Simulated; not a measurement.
Read the following structure.

```xyz
3
Lattice="0.0000 0.0000 -3.1529 -3.1529 0.0000 0.0000 1.5765 4.7354 1.5765" Properties=species:S:1:pos:R:3 pbc="T T T"
W     0.0000    0.0000    0.0000
W     0.0000    3.1569    0.0000
W    -1.5765    1.5785   -1.5765
```

Q: Summarise the structure in words.

A: The element is tungsten. Within 0.01 Å the space group is Im-3m (No. 229), body-centred cubic: body-centred cubic (W type). The cell holds three atoms. The W atoms are each bonded to eight W in a cubic arrangement at 2.73 Å. Some metal-metal contacts may not be counted. The bonds build a three-dimensional framework.

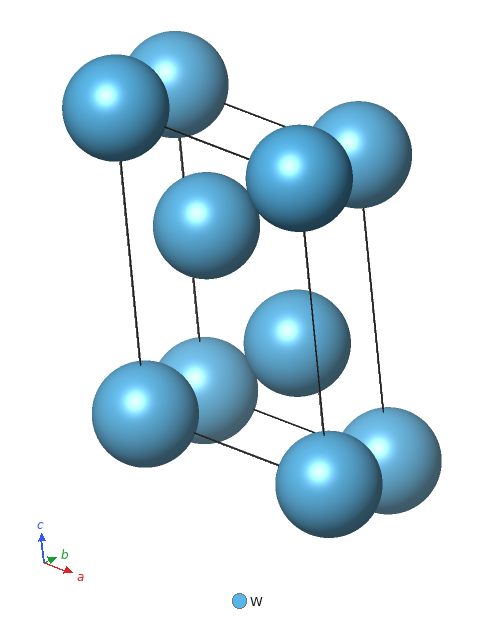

View slightly off an axis, drawn as a spheres-only model. The unit cell is drawn as a box. Colours: tungsten blue.

Its origin is a structure listed in the Materials Project, with elements exchanged, so it need not be a known form of the compound. Cell shown after relaxation with DFT PBEsol, scalar-relativistic, plane waves, PAW.

Run time: the PBEsol cell relaxation behind this (3 atoms in its input) took 62 s on one thread of AMD EPYC 7R43 (Zen 3), with a peak memory of 0.57 GiB. The host was shared, and the program was a development build.
